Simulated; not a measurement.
System: LaMg₃, space group Fm-3m (No. 225).

Structure:
```cif
data_structure
_symmetry_space_group_name_H-M 'P 1'
_symmetry_Int_Tables_number 1
_cell_length_a 5.2984
_cell_length_b 5.2984
_cell_length_c 5.2984
_cell_angle_alpha 60.000
_cell_angle_beta 60.000
_cell_angle_gamma 60.000
_cell_volume 105.17
loop_
_atom_site_label
_atom_site_type_symbol
_atom_site_fract_x
_atom_site_fract_y
_atom_site_fract_z
_atom_site_occupancy
La1 La 0.00000 0.00000 0.00000 1
Mg1 Mg 0.50000 0.50000 0.50000 1
Mg2 Mg 0.25000 0.25000 0.25000 1
Mg3 Mg 0.75000 0.75000 0.75000 1
```

How it was computed, with an electronic-structure code: periodic Kohn-Sham DFT of a crystal at fixed atoms, scaled to the stated factor times the given cell; pressure positive in compression. Level: LDA.

| setting | value |
| --- | --- |
| method | all-electron PAW |
| relativity | scalar |
| k mesh | 9×9×9 |
| occupations | Fermi–Dirac |
| smearing width | 0.03 eV |
| nucleus | Gaussian |

V(given) is 26.29 Å³/atom.

Predict the pressure against V/V(given). The V/V(given) takes the values 0.94, 0.98, 1.00, 1.01, 1.04.

The pressure falls from −0.096 GPa at V/V(given) 0.94 to −3.547 GPa at 1.04.

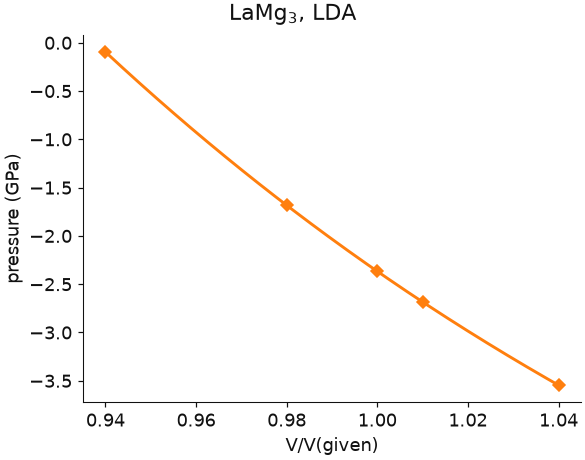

Caveats: no spin-orbit coupling on heavy atoms; the volumes run don't bracket the minimum of the energy, so any equilibrium value is extrapolated.

Time and hardware: 5 timed runs behind this (inputs of 4 atoms) took 12 to 27 s of wall time each (median 13 s), on one thread of Arm Neoverse V1. Launch command: `dft run input.yaml --threads 1 --pin off --max-ram 4096MiB --backend cpu --events-out ev --progress --plain --runs-dir out`. The hosts were shared, so the times are rough. The program was a development build.
